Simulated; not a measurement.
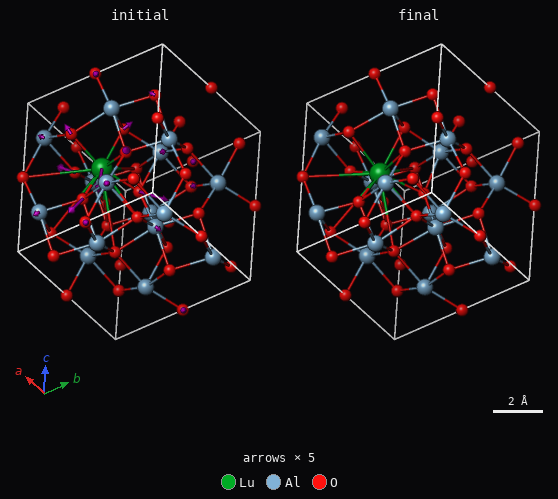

The structure of a defect cell of composition LuAl15O24 before (left) and after (right) a relaxation, at one scale. The purple arrows give the displacements, 5 times their true length.

The picture is a ball-and-stick view of the cell of the calculation (origin shifted), seen from a free direction.

These are results of DFT PBE, scalar-relativistic, plane waves, PAW, not measurements. Settings: plane-wave cutoff 420 eV; k-point mesh 2 × 2 × 2; occupations gaussian; smearing width 0.02 eV; mesh shifted by (0.5, 0.5, 0.5); no spin polarisation; atoms relaxed in a fixed cell; force threshold 0.03 eV/Å; at most 40 steps.

**What changed between the two?**

Over 5 geometry steps the energy falls by 3.592 eV per cell of the calculation. The largest force component goes from 6.8 to 0.0095 eV/Å. The largest moves, 0.26 Å, are those of O atoms. Largest moves by element: O 0.26 Å, Lu 0.22 Å, Al 0.07 Å. The cell stays as it was. Among the contacts that change: Lu–O 1.991 → 2.239 Å, Lu–O 3.465 → 3.227 Å, Al–Lu 2.681 → 2.890 Å, Lu–O 1.874 → 2.046 Å. Among the angles between lasting bonds that change: O–Lu–O 164.2° → 152.4°, Lu–O–Al 132.2° → 121.8°, Al–O–Al 132.2° → 142.5°. Cost: 18 s on 8 threads of Arm Neoverse V1 (shared host), peak memory 0.85 GiB.

Limits of the set-up: the periodic images lie only 7.1 Å apart, so the values are limited by the cell's size.
